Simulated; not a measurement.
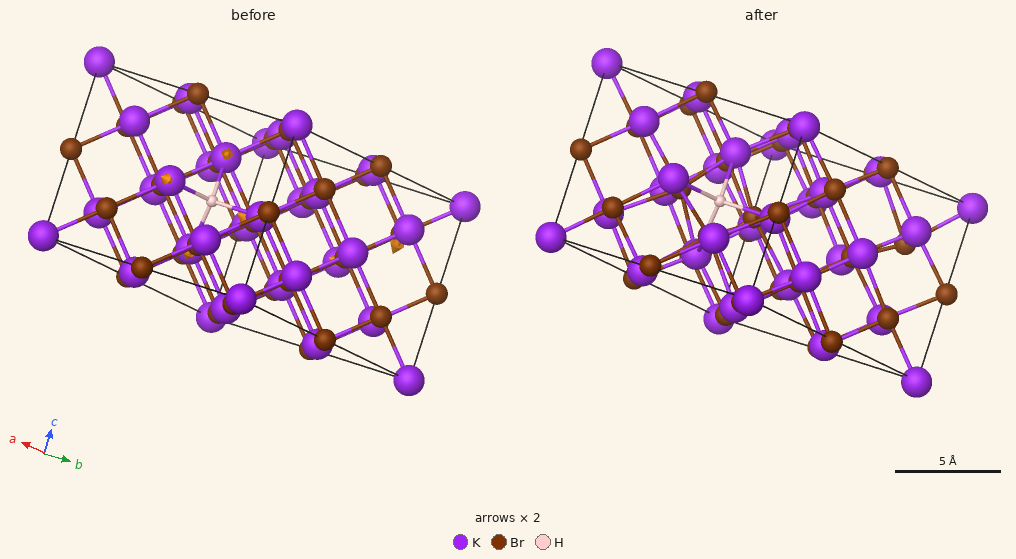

The structure of a defect cell of composition K16HBr16 (cell charge +1) before (left) and after (right) a relaxation, at one scale. The orange arrows give the displacements, magnified 2 times.

A ball-and-stick model of the cell of the calculation (origin shifted), seen from a free direction.

Case: H interstitial, charge +1, atoms relaxed at the host's cell.

All numbers below come from DFT PBE, scalar-relativistic, plane waves, PAW. Settings: plane-wave cutoff 420 eV; k-point mesh 2 × 2 × 2; occupations gaussian; smearing width 0.01 eV; mesh shifted by (0.5, 0.5, 0.5); no spin polarisation; atoms relaxed in a fixed cell; force threshold 0.025 eV/Å; at most 45 steps.

### Describe what moved and what it gained.

Over 5 geometry steps the energy falls by 1.276 eV per cell of the calculation. Largest force component: 0.37 eV/Å at the start, 0.0055 eV/Å at the end. The largest moves, 0.61 Å, are those of Br atoms. By element the largest moves are Br 0.61 Å, K 0.33 Å. H stays in place. The lattice vectors keep their values. Near-neighbour distances that change, for instance: Br–K 3.343 → 3.674 Å, H–K 2.891 → 3.218 Å, Br–K 3.351 → 3.248 Å, Br–K 3.362 → 3.281 Å. Among the angles between lasting bonds that change: Br–K–Br 90.8° → 70.6°, K–Br–K 179.1° → 161.1°, K–Br–K 89.2° → 106.4°.

Limits of the set-up: the cell is charged, on a uniform background, and energies carry no finite-size correction.

Run time: the PBE relaxation behind this (33 atoms in its input) took 1.9 min of wall time on 4 threads of Arm Neoverse V1, with a peak memory of 2.1 GiB. The command was `dft run input.yaml --threads 4 --pin off --max-ram 6144MiB --backend cpu --events-out ev --progress --plain --runs-dir out`. The machine was shared with other jobs. The program was a development build.
